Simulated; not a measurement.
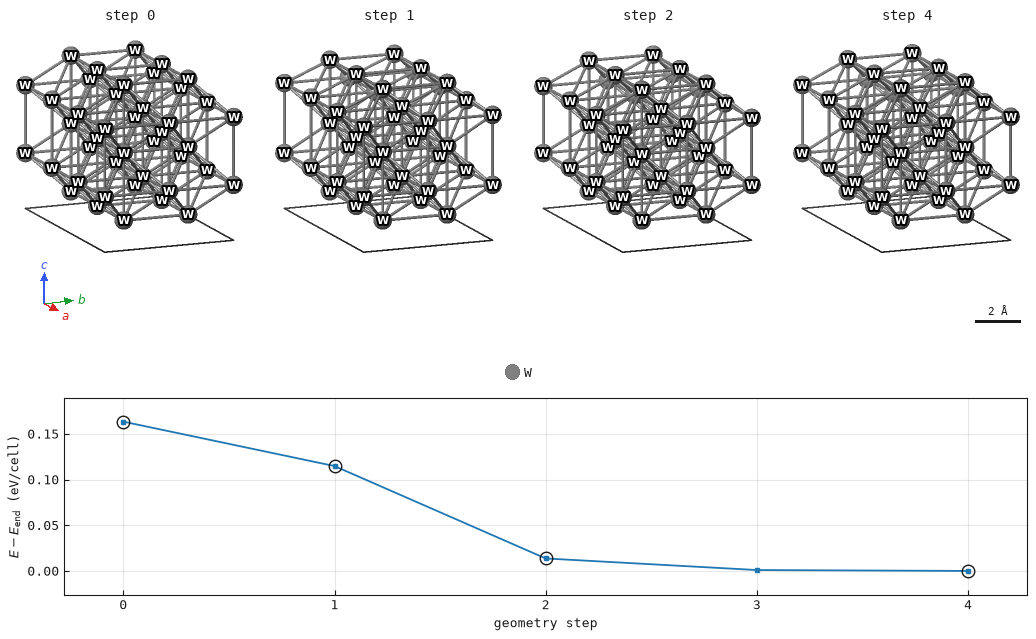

Frames of a constrained relaxation of a slab of composition W (cut from the Im-3m phase), marked on the history of the run. Style: ball-and-stick. Shown: the 3 × 2 repeat of the cell, outlined in the plane, without the vacuum, slightly off an axis.

Case: clean slab, lower half held. The slab is the (1 0 0) face of W. 2 atoms are held fixed.

Method: DFT PBEsol, scalar-relativistic, plane waves, PAW.

Input file:
```yaml
crystal:
  lattice:
    - [3.1543602768, 0.0, 0.0]
    - [0.0, 3.1543602768, 0.0]
    - [0.0, 0.0, 23.3087205537]
  atoms:
    - { symbol: W, position: [0.5, 0.5, 0.3646703808] }
    - { symbol: W, position: [0.0, 0.0, 0.4323351904] }
    - { symbol: W, position: [0.5, 0.5, 0.5] }
    - { symbol: W, position: [0.0, 0.0, 0.5676648096] }
    - { symbol: W, position: [0.5, 0.5, 0.6353296192] }
basis:
  ecutwfc: 420
kpoints:
  mp_grid: { grid: [9, 9, 1] }
hamiltonian:
  xc: pbesol
scf:
  occupations: { method: gaussian, width: 0.1 }
output:
  forces: true
  eigenvalues: true
  write_density: true
  write_potential: true
  elf: true
  volumetric_format: npy
relax:
  adjacent_minimum: "off"
  f_tol: 0.03
  max_steps: 70
  constraints: [{ sites: [0, 1] }]
efield:
  axis: 3
  dipole_correction: true
  ramp_width: 0.04
```

Launched with:
```bash
dft run input.yaml --threads 2 --pin off --max-ram 5120MiB --backend cpu --events-out ev --progress --plain --runs-dir out
```

Describe the path.

Answer. The largest move is that of W5, 0.17 Å along the normal (−c). The cell doesn't change. Among the contacts that change: W3–W5 3.154 → 3.021 Å, W4–W5 2.732 → 2.632 Å, W1–W3 3.154 → 3.120 Å, W3–W4 2.732 → 2.759 Å. After 4 geometry steps the energy has fallen by 0.163 eV per cell of the calculation. Largest force component left free by the constraints: 1.7 eV/Å at the start, 0.0054 eV/Å at the end. From step 0 to 1: W5 moves most (0.19 Å), energy −48.6 meV per cell of the calculation. From step 1 to 2: W4 moves most (0.14 Å), energy −0.101 eV per cell of the calculation. From step 2 to 4: W5 moves most (0.06 Å), energy −13.7 meV per cell of the calculation.

```
step  E − E(0), meV/atom  largest force component, eV/Å
   0                0.00                         1.7214
   1               -9.72                         1.6646
   2              -29.94                         0.3075
   3              -32.48                         0.1115
   4              -32.67                         0.0054
```
